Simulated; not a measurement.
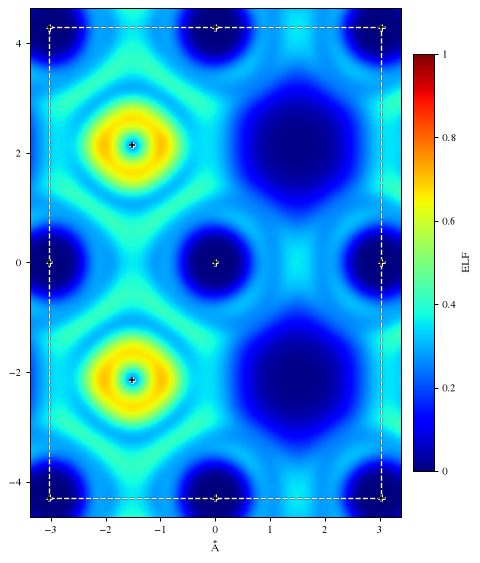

The electron localisation function on a plane through atoms (crosses mark nuclei in the plane).

The calculation used DFT PBEsol, scalar-relativistic, plane waves, PAW.

Candidates:
A. HfGeS, a = 3.58 Å, b = 3.58 Å, c = 7.90 Å, α = 90.00°, β = 90.00°, γ = 90.00°. Space group P4/nmm.
B. TiSi, a = 3.46 Å, b = 7.28 Å, c = 4.47 Å, α = 90.00°, β = 90.00°, γ = 90.00°. Space group Cmmm; changed on purpose from its base cell (strain -0.040 along x and y, +0.080 along z, atoms carried along); computed pressure about 5 GPa in this cell; computed without spin polarisation.
C. Sn2Ir, a = 6.06 Å, b = 6.06 Å, c = 6.06 Å, α = 90.00°, β = 90.00°, γ = 90.00°. Space group Fm-3m; computed pressure about 25 GPa in this cell; computed without spin polarisation.

Which system is this?

Candidate C: Sn2Ir on the (101) plane of the conventional cell, which holds Sn and Ir. Sn–Ir (2.63 Å): the ELF is about 0.40 at the midpoint.

Cost: 3 timed runs behind this (inputs of 3 to 8 atoms) took 19 s to 4.5 min of wall time each, on 1 to 2 threads of Arm Neoverse V1 or Arm Neoverse V2. The hosts were shared, and the program was a development build.
